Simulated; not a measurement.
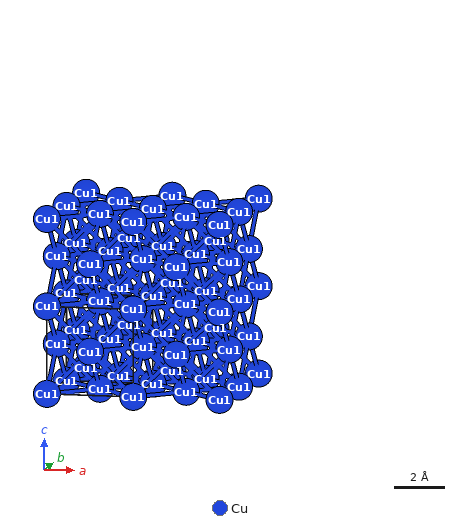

Reference structure: a crystal of Cu (set up in Fm-3m). The picture is a ball-and-stick view of the conventional cell (4 times the calculation's cell), repeated 2 × 2 × 2 with one cell outlined, seen slightly off an axis. Lengths and directions refer to the drawn axes.

These are results of an electronic-structure code, DFT PBEsol, scalar-relativistic, plane waves, PAW, not measurements. (plane-wave cutoff 420 eV; occupations gaussian; smearing width 0.1 eV; no spin polarisation) The k-mesh is chosen for each cell (20×20×20, 12×12×12).

Change: Every copper atom is replaced by barium, which gives Ba. Cell and atoms are relaxed again (to zero pressure within 0.1 GPa, forces under 0.01 eV/Å).

The input:
```yaml
crystal:
  lattice:
    - [0.0, 3.0521147702, 3.0521147702]
    - [3.0521147702, 0.0, 3.0521147702]
    - [3.0521147702, 3.0521147702, 0.0]
  atoms:
    - { symbol: Ba, position: [0.0, 0.0, 0.0] }
basis:
  ecutwfc: 420
kpoints:
  mp_grid: { grid: [12, 12, 12] }
hamiltonian:
  xc: pbesol
scf:
  occupations: { method: gaussian, width: 0.1 }
output:
  forces: true
  stress: true
  eigenvalues: true
relax:
  adjacent_minimum: "off"
  f_tol: 0.01
  max_steps: 60
  cell: { stress_tol: 0.1 }
```

Command:
```bash
dft run input.yaml --threads 1 --pin off --max-ram 2560MiB --backend cpu --events-out ev --progress --plain --runs-dir out
```

**What is the effect?**

The volume per atom goes from 11.31 to 58.49 Å³. The drawn cell changes as follows: a = b = c 3.563 → 6.162 Å (+72.9 %); the volume changes by +417.0 %. The space group stays Fm-3m (No. 225).

Drawn alike, the variant:

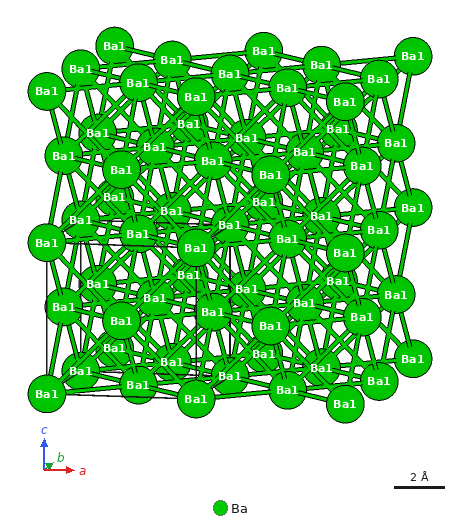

Of two of the runs behind this (PBEsol cell relaxation), the shorter needed 9 s of wall time and the longer 15 s, on one thread of Arm Neoverse V2 or Intel Xeon Platinum 8259CL (Skylake/Cascade Lake). The hosts were shared, so the times are rough. The program was a development build.
